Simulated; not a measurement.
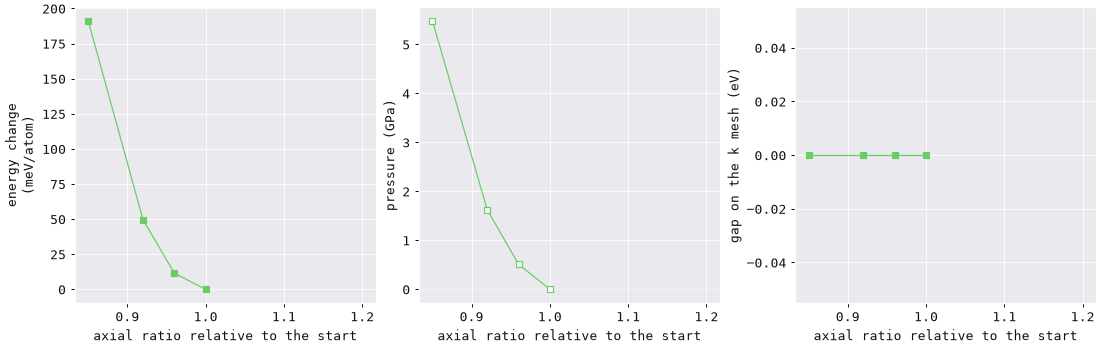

The plot gives the computed energy change, pressure and gap on the k mesh against relative axial ratio for Al₂Ru, space group I4/mmm (No. 139).

Structure:
```yaml
crystal:
  lattice:
    - [-1.56091, 1.56091, 4.22249]
    - [1.56091, -1.56091, 4.22249]
    - [1.56091, 1.56091, -4.22249]
  atoms:
    - { symbol: Al, position: [0.65909, 0.65909, 0.00000] }
    - { symbol: Al, position: [0.34091, 0.34091, 0.00000] }
    - { symbol: Ru, position: [0.00000, 0.00000, 0.00000] }
```

Method: deformation of a crystal at fixed volume, lengths along the axis scaled against those across it, fractional coordinates fixed, by plane-wave density functional theory with PAW datasets, free energies less that of the undisturbed cell, pressure positive in compression; scalar-relativistic. Level: r2SCAN, no spin polarisation.

wave cutoff 500 eV; k mesh 24×24×24; occupations Gaussian; smearing width 0.15 eV; k shift (0, 0, 0) (mesh steps); start relaxed; path tetragonal; axis direction (0, 0, 1) (Cartesian unit vector).

The points at relative axial ratio 1.10 and 1.20 are left out of the plot. What values does the calculation give there?

```tsv
axial ratio relative to the start	energy change (meV/atom)	pressure (GPa)	gap on the k mesh (eV)
1.10	55	0.488	0.211
1.20	183	2.408	0.000
```

Keep in mind: the atomic fractions, and in a volume scan the shape, are frozen while scaling, which makes layered, chain and framework solids too stiff.

Run times: 6 of the runs behind this (r2SCAN single point; inputs of 3 atoms) needed 34 to 57 s of wall time each (median 47 s), on one thread of Intel Xeon 6975P-C (Granite Rapids). Launch command: `dft run input.yaml --threads 1 --pin off --max-ram 2560MiB --backend cpu --events-out ev --progress --plain --runs-dir out`. The hosts were shared, so the times are rough. The program was a development build.
